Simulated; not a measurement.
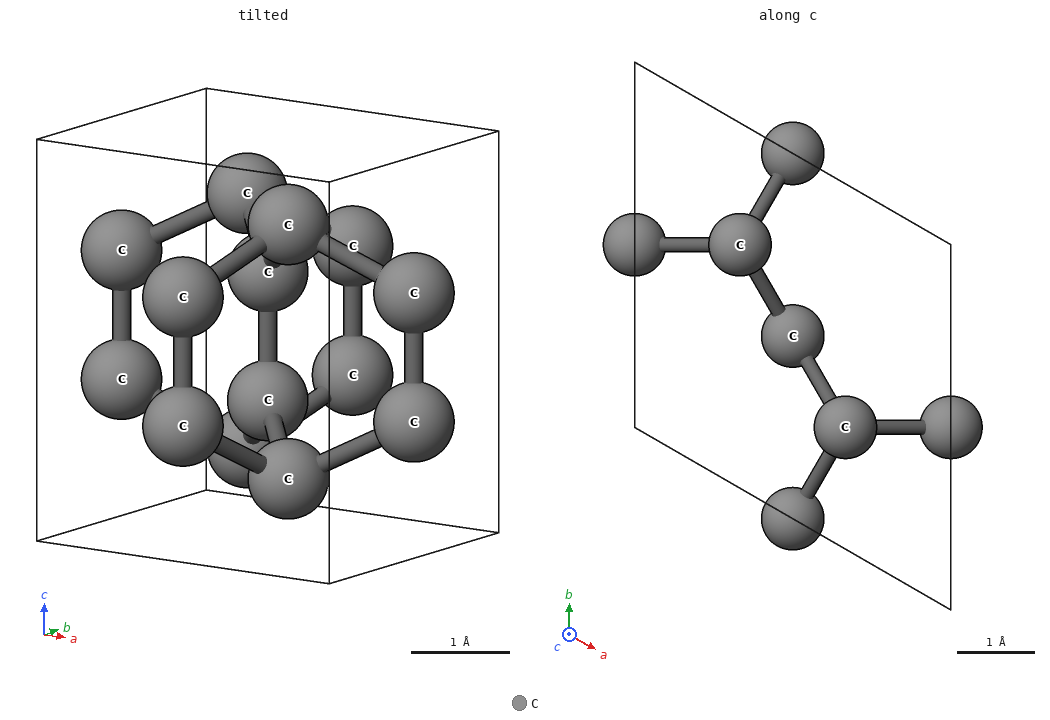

An orthographic ball-and-stick view of the structure, slightly off an axis and along the c axis. Atoms at the boundary of the simulation cell (the box) are drawn once for each face, edge or corner they touch.

The calculation's input:
```yaml
crystal:
  lattice:
    - [4.7749561444, 0.0, 0.0]
    - [-2.3874780722, 4.135233323, 0.0]
    - [0.0, 0.0, 4.1319840921]
  atoms:
    - { symbol: C, position: [0.6666666667, 0.3333333333, 0.1834601087] }
    - { symbol: C, position: [0.3333333333, 0.6666666667, 0.1834601087] }
    - { symbol: C, position: [0.6666666667, 0.3333333333, 0.8165398913] }
    - { symbol: C, position: [0.3333333333, 0.6666666667, 0.8165398913] }
    - { symbol: C, position: [0.5, 0.5, 0.3395339677] }
    - { symbol: C, position: [0.0, 0.5, 0.3395339677] }
    - { symbol: C, position: [0.5, 0.0, 0.3395339677] }
    - { symbol: C, position: [0.5, 0.5, 0.6604660323] }
    - { symbol: C, position: [0.5, 0.0, 0.6604660323] }
    - { symbol: C, position: [0.0, 0.5, 0.6604660323] }
basis:
  ecutwfc: 420
kpoints:
  mp_grid: { grid: [12, 12, 10] }
hamiltonian:
  xc: lda
scf:
  occupations: { method: gaussian, width: 0.15 }
output:
  forces: true
  stress: true
  eigenvalues: true
  write_density: true
  write_potential: true
  elf: true
  volumetric_format: npy
```
Run as:
```sh
dft run input.yaml --threads 2 --pin off --max-ram 5120MiB --backend cpu --events-out ev --progress --plain --runs-dir out
```

Calculation details: DFT LDA, scalar-relativistic, plane waves, PAW; wavefunction cutoff 420 eV, a 12×12×10 sampling of the Brillouin zone, Gaussian smearing of 0.15 eV, no spin polarisation.

**Metal or not?**

No gap: in this calculation bands cross the Fermi level.

**Would the cell expand or shrink if it could?**

The computed pressure is 0.0 GPa, close to zero.

It goes back to a structure as deposited in the Crystallography Open Database. Earlier steps of the study, as a rule a relaxation of our own, may have changed the cell and positions, so they can lie some per cent off the listed ones. It was the input of a calculation with the program.

Run time: a run of the LDA single point behind this (10 atoms in its input) took 11 s of wall time on 2 threads of virtual AMD Turin (Zen 5), with a peak memory of 0.51 GiB. The host was shared, and the program was a development build.
